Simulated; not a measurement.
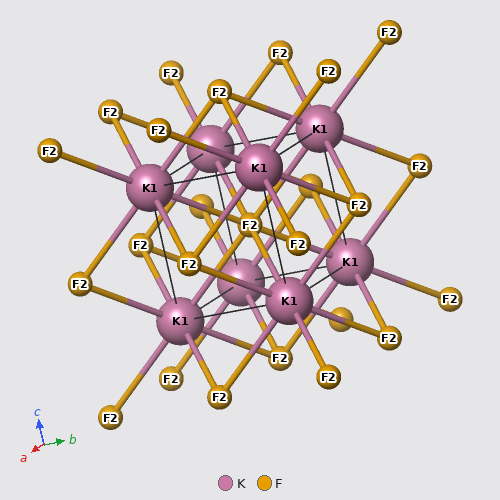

The system is KF (Fm-3m, No. 225; 2 atoms in the cell); the picture shows the reference structure. The energy is mapped over two homogeneous strains (x, y and z along the cube axes). The first coordinate is: normal strain along x; the second: normal strain along z. Nothing is relaxed (symmetry fixes all fractional coordinates). The scan uses a 9 × 9 grid. Points are written as (first, second). All energies are given in meV/atom relative to the lowest grid point. Level of theory: DFT LDA, scalar-relativistic, plane waves, PAW. Settings: cutoff 520 eV, k-mesh 8×8×8, gaussian smearing 0.05 eV, no spin polarisation.

Its coordinates:

```
CELL_PARAMETERS angstrom
0.00000 2.58172 2.58172
2.58172 0.00000 2.58172
2.58172 2.58172 0.00000
ATOMIC_POSITIONS crystal
K 0.00000 0.00000 0.00000
F 0.50000 0.50000 0.50000
```

Range: normal strain along x from −7.00 to 7.00 %; normal strain along z from −15.00 to 15.00 %.

> What landscape does the calculation give?

The lowest grid point is at (0.00 %, 0.00 %). No other kind of well shows on this grid. The highest grid point, (−7.00 %, −15.00 %), lies 307 meV/atom above the lowest. Round the minimum the valley is somewhat tilted: raising normal strain along x shifts the best value of normal strain along z downwards (coupling k₁₂/√(k₁₁k₂₂) about 0.2). The gap on the k-mesh is 6.4 eV at the lowest point and runs from 5.2 to 7.0 eV over the map.

```csv
"normal strain along z ↓, normal strain along x →",−7.00,−5.25,−3.50,−1.75,0.00,1.75,3.50,5.25,7.00
15.00,79,66,60,58,61,66,74,83,94
11.25,61,48,41,38,40,45,51,60,70
7.50,46,32,24,20,21,25,31,38,48
3.75,36,21,11,7,6,9,14,21,29
0.00,35,18,7,2,0,2,5,11,19
−3.75,49,31,19,12,9,9,12,16,23
−7.50,89,68,54,46,41,40,42,45,50
−11.25,167,145,129,119,113,110,110,112,116
−15.00,307,282,265,252,245,240,239,239,242
```

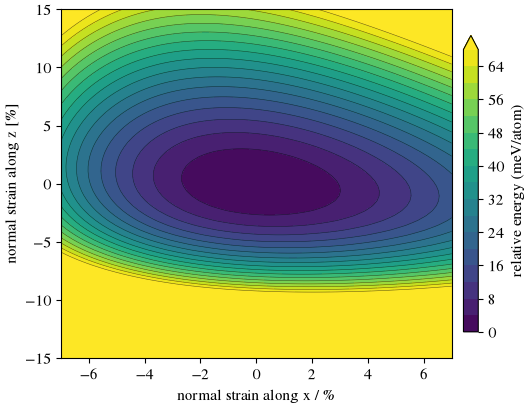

The picture shows filled contours, one colour for all values above the top of the scale. Between grid points the surface is interpolated.

Time for the 81 points that were run: 2.9 min on 1 thread of Arm Neoverse V2, with other jobs on the host.
